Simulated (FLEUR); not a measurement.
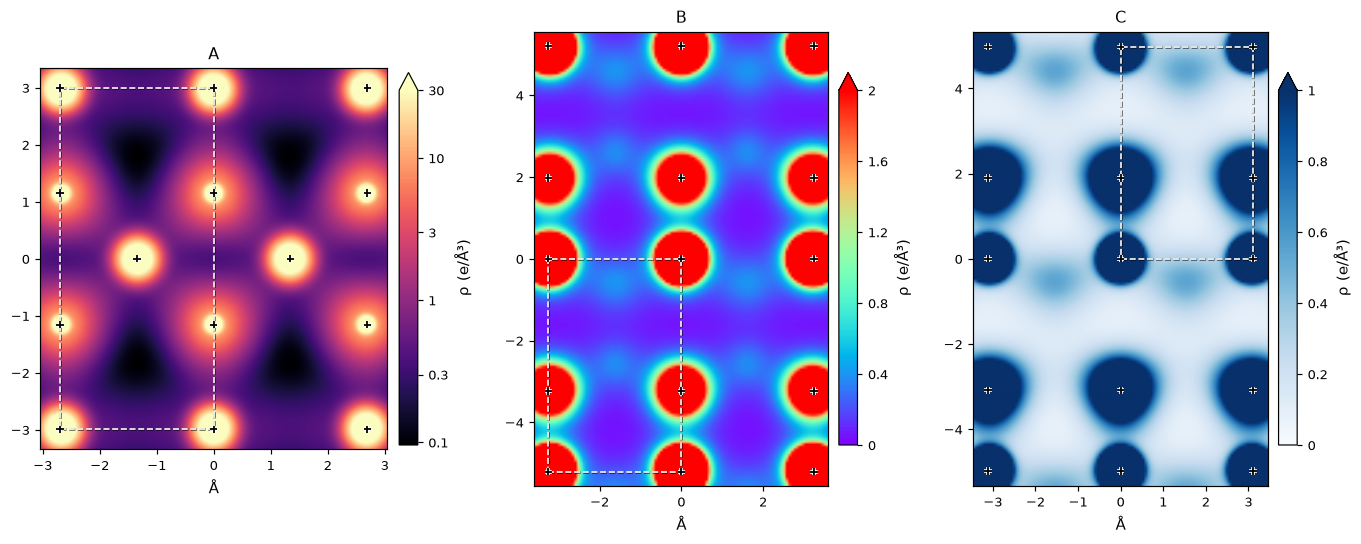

The electron density of 3 systems, each on a plane through atoms (crosses mark nuclei in the plane).

All numbers below come from Kohn-Sham DFT of a periodic cell, PBEsol, all-electron (FLEUR MaX-R8.1 (later development tree)).

System 1: ZnO, the (100) plane of the conventional cell. Space group P6₃mc.

System 2: AlN, the (100) plane of the conventional cell. Space group P6₃mc.

```xyz
4
Lattice="3.1130 0.0000 0.0000 -1.5565 2.6959 0.0000 0.0000 0.0000 4.9810" Properties=species:S:1:pos:R:3 pbc="T T T"
Al    1.5565    0.8986    2.4905
Al    0.0000    1.7973    0.0000
N     1.5565    0.8986    4.3833
N     0.0000    1.7973    1.8928
```

System 3: SiO2, the (11̄0) plane of the conventional cell. Space group P4₂/mnm; a cell that goes back to a database of computed crystals (as listed there, or changed since), not necessarily the ambient phase.

```
Si O
1.0
     4.23317    0.00000    0.00000
     0.00000    4.23317    0.00000
     0.00000    0.00000    2.69349
Si O
2 4
Direct
  0.00000 0.00000 0.00000
  0.50000 0.50000 0.50000
  0.80684 0.19316 0.50000
  0.30684 0.30684 0.00000
  0.19316 0.80684 0.50000
  0.69316 0.69316 0.00000
```

Which map belongs to which system?

Answer. Panel A is system 3, SiO2: the plane holds Si and O. Si–O (1.78 Å): ρ is about 0.94 e/Å³ halfway. Panel B is system 1, ZnO: the plane holds Zn and O. Zn–O (1.97 Å): ρ is about 0.61 e/Å³ halfway. Panel C is system 2, AlN: the plane holds Al and N. Al–N (1.89 Å): the density is about 0.7 e/Å³ at the midpoint.

Wall time of the runs: PBEsol band structure (6 atoms), 2 min; PBEsol single point (2 runs, 4 atoms), 90 s to 3.1 min each. They ran on 4 MPI ranks of various Arm Neoverse and Intel Xeon processors. Launch command of the longest: `inpgen -f crystal.txt -profile fastHighL; mpirun -n 4 fleur_MPI -pe_per_kpt 1`. This isn't a like-for-like benchmark. The hosts were shared, so the times are rough.
